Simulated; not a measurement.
# Run report: TiAl3, single-point calculation

System: TiAl3 (I4mm, 4 atoms in the cell).
Method: DFT r2SCAN, scalar-relativistic, plane waves, PAW, no spin polarisation.

The structure derives from a Materials Project entry. It belongs to a series of runs on one base structure; here: atom 2 (Al) moved -0.200 A along Cartesian [0 0 1]. Figures and captions count atoms from 1; the log counts them from 0 in places.

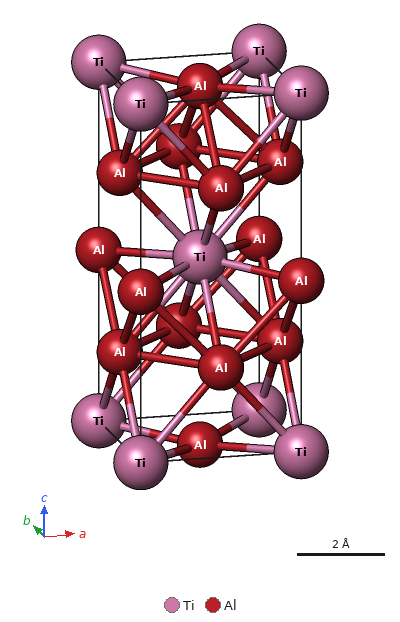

The structure as given in the input (ball-and-stick view of the cell 2 times as large as that of the calculation, set on its symmetry axes, seen slightly off an axis). An atom can appear more than once, as a periodic image.

**Summary**

- outcome: converged
- space group (tolerance 0.01 Å): I4mm (107)
- electrons treated: 21
- free energy: −4127.2670 eV
- Fermi energy: 9.693 eV
- gap on the k-point mesh: none (metallic)
- pressure: 0.64 GPa
- largest force (length of the vector): 0.880 eV/Å
- hardware: 1 thread of Intel Xeon @ 2.70GHz, 189 GiB of memory available, shared host
- wall time: 1.9 min
- peak memory: 1.1 GiB

**Input file**
```yaml
crystal:
  lattice:
    - [-1.9120003552, 1.9120003552, 4.281915038]
    - [1.9120003552, -1.9120003552, 4.281915038]
    - [1.9120003552, 1.9120003552, -4.281915038]
  atoms:
    - { symbol: Ti, position: [0.0, 0.0, 0.0] }
    - { symbol: Al, position: [0.4766459635, 0.4766459635, 0.0] }
    - { symbol: Al, position: [0.75, 0.25, 0.5] }
    - { symbol: Al, position: [0.25, 0.75, 0.5] }
basis:
  ecutwfc: 500
kpoints:
  mp_grid: { grid: [18, 18, 18] }
hamiltonian:
  xc: r2scan
scf:
  occupations: { method: gaussian, width: 0.15 }
output:
  forces: true
  stress: true
  eigenvalues: true
  write_density: true
  write_potential: true
  elf: true
  volumetric_format: npy
```

Launch command:
```bash
dft run input.yaml --threads 1 --pin off --max-ram 2560MiB --backend cpu --events-out ev --progress --plain --runs-dir out
```

**The program's output**
```
Engine: dft, x86_64-unknown-linux-gnu
Pseudopotentials: kind: paw
Pseudopotential: Ti, paw, valence charge 12, recommended cutoff 500 eV (meta_gga), Ti.paw
Pseudopotential: Al, paw, valence charge 3, recommended cutoff 500 eV (meta_gga), Al.paw
Functional definition: r2SCAN
  parameter k0 = 0.174
  parameter k1 = 0.065
  parameter a1 = 4.9479
  exchange = r2scan_x(k0 = k0, k1 = k1, a1 = a1)
  correlation = r2scan_c
Crystal: 4 atoms, lattice volume = 62.614 Å³
Basis set: ecut = 500 eV, 1555 PW (Γ), exchange–correlation on 160×160×160 points (64 copies of the dense FFT grid, shifted against one another)
Bands: 15, of which v1, the nominal top of the filled ones, is band 11 counted from 1 (10 counted from 0)
Symmetry: 8 space group operations
Space group: I4mm (ITA 107), of the structure as read, at distance tolerance 4.0e-5 Å
k-points: 480 of 5832 (time reversal used)
Non-local potential: Ti, projectors of the file, l = 0: 3, l = 1: 2, l = 2: 3, l = 3: 1
Non-local potential: Al, projectors of the file, l = 0: 2, l = 1: 2, l = 2: 1
PAW form: soft (Blöchl's): semilocal exchange-correlation on the pseudo side does not see the compensation charge
PAW frozen core: Ti, regenerated for the run's functional (the file was generated under x = pbe(κ = 0.804, μ = 0.2195149727645171), c = pbe(β = 0.06672455060314922))
PAW frozen core: Al, regenerated for the run's functional (the file was generated under x = pbe(κ = 0.804, μ = 0.2195149727645171), c = pbe(β = 0.06672455060314922))
PAW one-centre angular grid: Ti, 590 points (default); XC on 160 Gauss nodes
PAW one-centre angular grid: Al, 302 points (default); XC on 160 Gauss nodes
Initial density: superposition of atomic densities (neutral atoms: chi_scale 0, normalization atom), corrected by the library's trained network
Initial wavefunctions: pseudopotential atomic-orbital guess
Functional: x = r2scan, c = r2scan; τ floored in thin density (d = 2e-4 eV/Å³)
SCF iter   1: F=—  HF=-4127.228747 eV  |F-HF|=—  |Δ(HF+E_count)|=         —  Δρ=1.24e-2  dr2=1.28e-1  dr2_τ=2.81e-2  ethr=1.77e-3  ⟨swp⟩=5.3  Hψ=41178  notcnv=0
preconditioner: auto → Kerker (q_TF=auto, 2.274 Å⁻¹)  [metal: Δε(μ)=0.005 eV  Ē_g=6.025 eV  σ=0.150 eV  W_gap=0.02  n_scr=10 (ndim 8)  ℏωp=16.9 eV  f_vac=0.000  D(μ)=1.56/eV (n_scr^D=10)]
SCF iter   2: F=—  HF=-4127.268214 eV  |F-HF|=—  |Δ(HF+E_count)|=   3.95e-2  Δρ=4.85e-3  dr2=1.83e-2  dr2_τ=3.36e-3  ethr=6.08e-4  ⟨swp⟩=2.6  Hψ=17827  notcnv=0  defer=40
SCF iter   3: F=—  HF=-4127.267098 eV  |F-HF|=—  |Δ(HF+E_count)|=   1.12e-3  Δρ=2.35e-3  dr2=3.31e-3  dr2_τ=7.49e-5  ethr=8.70e-5  ⟨swp⟩=2.0  Hψ=10191  notcnv=0  defer=40
SCF iter   4: F=—  HF=-4127.266970 eV  |F-HF|=—  |Δ(HF+E_count)|=   1.29e-4  Δρ=2.35e-4  dr2=3.19e-5  dr2_τ=2.89e-6  ethr=1.58e-5  ⟨swp⟩=2.6  Hψ=11629  notcnv=0  defer=40
SCF iter   5: F=—  HF=-4127.267001 eV  |F-HF|=—  |Δ(HF+E_count)|=   3.18e-5  Δρ=9.85e-5  dr2=7.34e-6  dr2_τ=3.53e-7  ethr=1.52e-7  ⟨swp⟩=2.0  Hψ=10321  notcnv=0  defer=40
SCF iter   6: F=—  HF=-4127.267000 eV  |F-HF|=—  |Δ(HF+E_count)|=   1.35e-6  Δρ=2.53e-5  dr2=5.93e-7  dr2_τ=1.77e-8  ethr=3.49e-8  ⟨swp⟩=2.1  Hψ=10247  notcnv=0  defer=40
SCF iter   7: F=-4127.267000 eV  HF=-4127.267000 eV  |F-HF|=1.48e-9  |Δ(HF+E_count)|=  7.21e-10  Δρ=5.14e-6  dr2=2.13e-8  dr2_τ=6.22e-10  ethr=4.76e-10  ⟨swp⟩=8.5  Hψ=47276  notcnv=0
SCF 1 converged in 7 iterations: F = -4127.267000 eV  dr2 = 2.13e-8
  greatest PAW one-centre occupation: 1.001 electrons in one spin orbital (limit 2), on the Ti atom at site 0 (counted from 0), in its partial waves of l = 1
```

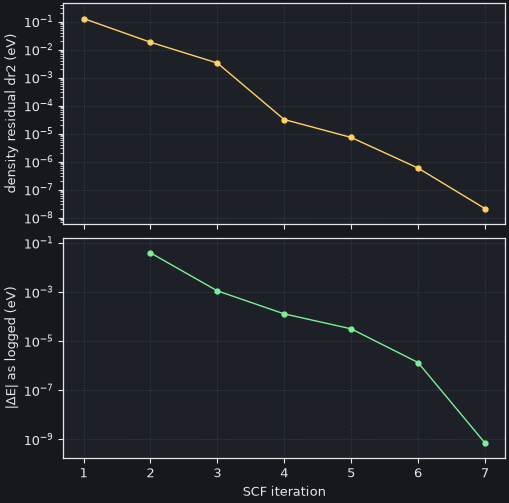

Convergence of the self-consistent field: density residual dr2 and size of the energy change against the SCF iteration. The residual falls at every step.

```
SCF converged after 7 iterations
Free energy (F): -4127.267000 eV
Harris-Foulkes:  -4127.267000 eV  (|F-HF|=1.48e-9)
Internal energy: -4127.248564 eV  (E = F + TS)
E sigma→0 (E₀):  -4127.257782 eV
Entropy (-TS):   -0.018436 eV (-4.609 meV/atom)
Fermi energy:    9.692523 eV
--- Per-component energies (eV) ---
  E_band       = -166.440323
  E_kinetic    = 345.243757
  E_local      = -1183.511331  (includes V_loc(G=0)·N_el)
  E_nonlocal   = 37.785830
  E_hartree    = 520.731943
  E_xc         = -204.810965
  E_vxc        = -228.413222  (∫ρ·V_xc dr)
  E_paw        = -2477.217459  (= ΣΔE_a)
  E_vpaw       = -191.745191  (= ΣTr[D̂ρ^β])
  E_aug_tail   = 0.000094  (compensation charges beyond the density's cutoff)
  E_vtau       = 12.740369  (kinetic-family band-sum trace: ∫τ·v_τ [+ j·A + Jᵃ·Aᵃ] dr)
  E_ewald      = -1165.036652
  E_core_change = -0.433781  (= ΣΔE_core)
  E_smearing   = -0.018436  (= −TS)
  E_closure    = 0.000000  (closes the sum)
  Σ components = -4127.267000   (vs F -4127.267000, Δ=0.00e0)
--- Forces (eV/Å), atoms counted from 1 ---
  atom   1  Ti    -0.00000000     0.00000000     0.03969786
  atom   2  Al    -0.00000000     0.00000000     0.88042293
  atom   3  Al     0.00000000     0.00000000    -0.46006671
  atom   4  Al    -0.00000000    -0.00000000    -0.46006671
  max |Σ_I F_I| component: 1.26e-5 eV/Å
--- Stress (GPa, compression-positive) ---
        0.604275       0.000000      -0.000000
        0.000000       0.604275      -0.000000
       -0.000000       0.000000       0.720885
  P = ⅓ Tr σ = 0.6431 GPa (6.431 kbar)
--- Band table (eV; the first three rows and the last of 480) ---
  k-point 0: bands = ["-49.1581", "-24.4113", "-24.4113", "-24.3475", "-1.0855", "6.7162", "6.8550", "8.2380", "8.2977", "8.2977", "10.5783", "11.5220", "11.5220", "11.8070", "12.5244"]
  k-point 1: bands = ["-49.1580", "-24.4122", "-24.4120", "-24.3474", "-1.0174", "6.7604", "6.8283", "8.0003", "8.2550", "8.2751", "10.2577", "11.6033", "11.6343", "11.7522", "12.7035"]
  k-point 2: bands = ["-49.1578", "-24.4148", "-24.4142", "-24.3470", "-0.8141", "6.6854", "6.9489", "7.5223", "8.0437", "8.2232", "9.5946", "11.6409", "11.8025", "11.8285", "12.9810"]
  k-point 479: bands = ["-49.1580", "-24.4115", "-24.4115", "-24.3510", "0.5196", "1.7569", "7.6424", "8.5681", "8.5681", "9.3905", "10.4869", "10.4869", "10.7093", "12.8822", "14.8909"]
```

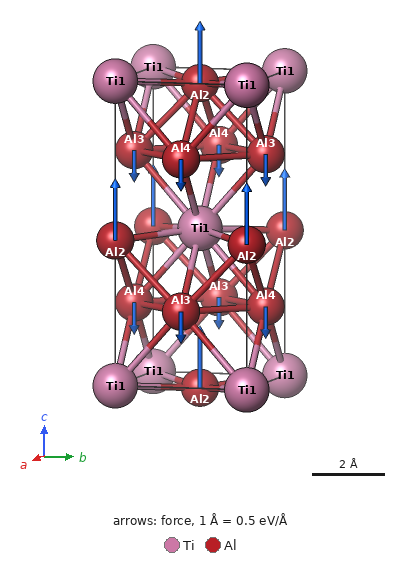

Forces on the atoms as blue arrows (ball-and-stick view of the cell 2 times as large as that of the calculation, set on its symmetry axes, seen slightly off an axis; atoms are numbered from 1 in the order of the input); the smallest are left out. The largest act on Al2 (0.88 eV/Å); Al3, Al4 (0.46 eV/Å). The geometry is not a stationary point of this energy.

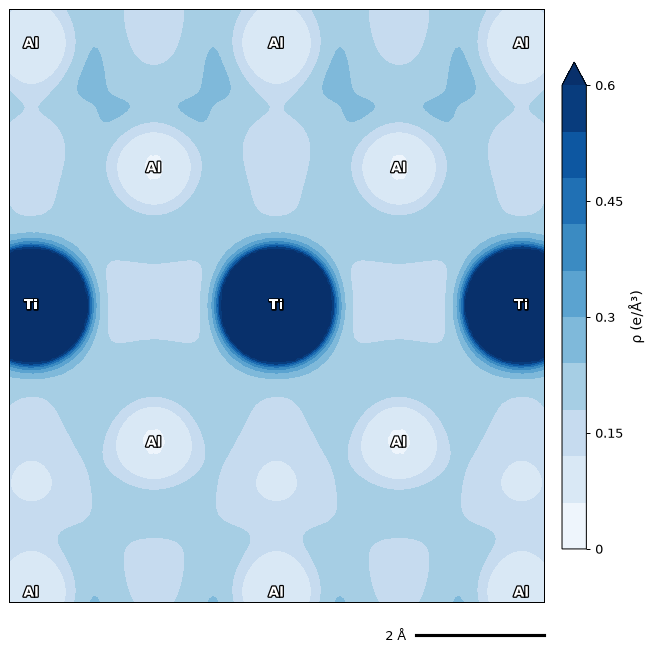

Valence charge density (pseudo) on the (100) plane of the conventional cell. Atoms in the plane: Ti and Al. Al–Al (2.72 Å): ρ at the midpoint is about 0.24 e/Å³. Ti–Al (2.87 Å): ρ at the midpoint is about 0.2 e/Å³. Away from the nuclei the density in this plane falls to 0.11 e/Å³ at its lowest. In a PAW calculation such maps are meaningful between the atoms, not at the nuclei.

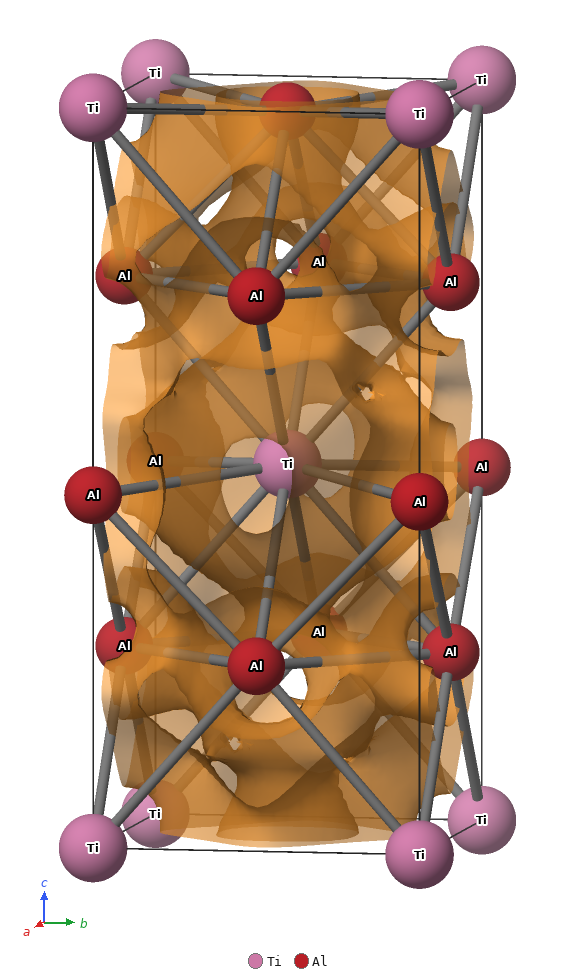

Isosurface of the ELF at 0.55 (orange), seen slightly off an axis. Core shells and regions of very low density are left out. Sticks mark near contacts. The outline is the cell set on symmetry axes. Values along some short contacts: Al–Al (2.70 Å): the ELF peaks at about 0.70 between the atoms.
